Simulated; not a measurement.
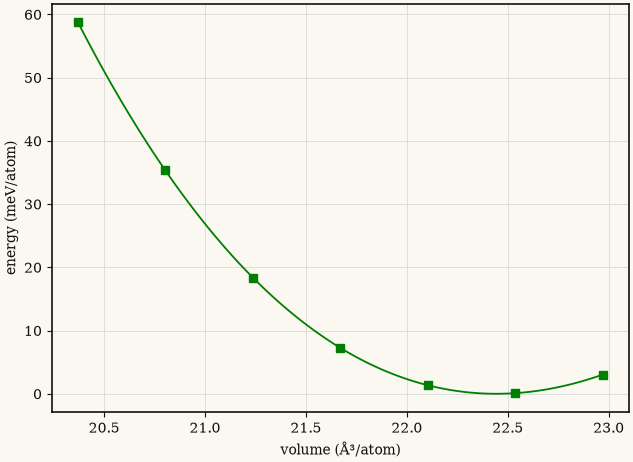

The picture above shows the energy against volume for LuSe, space group Fm-3m (No. 225).

Cell as given: a = 3.943 Å, b = 3.943 Å, c = 3.943 Å, α = 60.00°, β = 60.00°, γ = 60.00°; 2 atoms.

How it was computed, with an electronic-structure code: plane-wave DFT, no spin polarisation; energies at scaled volumes of the given cell, shape and fractions fixed, counted from the fit's minimum, third-order Birch-Murnaghan fit. Level: PBE.

k mesh 8×8×8; occupations Fermi–Dirac; smearing width 0.05 eV; potentials built-in PAW; wave cutoff 420 eV; density cutoff 1680 eV.

The numbers behind the figure:

```json
{"volume (Å³/atom)": "20.37", "energy (meV/atom)": "58.75"}
{"volume (Å³/atom)": "20.80", "energy (meV/atom)": "35.33"}
{"volume (Å³/atom)": "21.24", "energy (meV/atom)": "18.37"}
{"volume (Å³/atom)": "21.67", "energy (meV/atom)": "7.23"}
{"volume (Å³/atom)": "22.10", "energy (meV/atom)": "1.34"}
{"volume (Å³/atom)": "22.54", "energy (meV/atom)": "0.13"}
{"volume (Å³/atom)": "22.97", "energy (meV/atom)": "3.02"}
```

The PBE equation of state behind this (2 atoms in its input) took 6.7 s on 2 threads of AMD EPYC 7B13 (Zen 3). The host was shared with other jobs. The program was a development build.
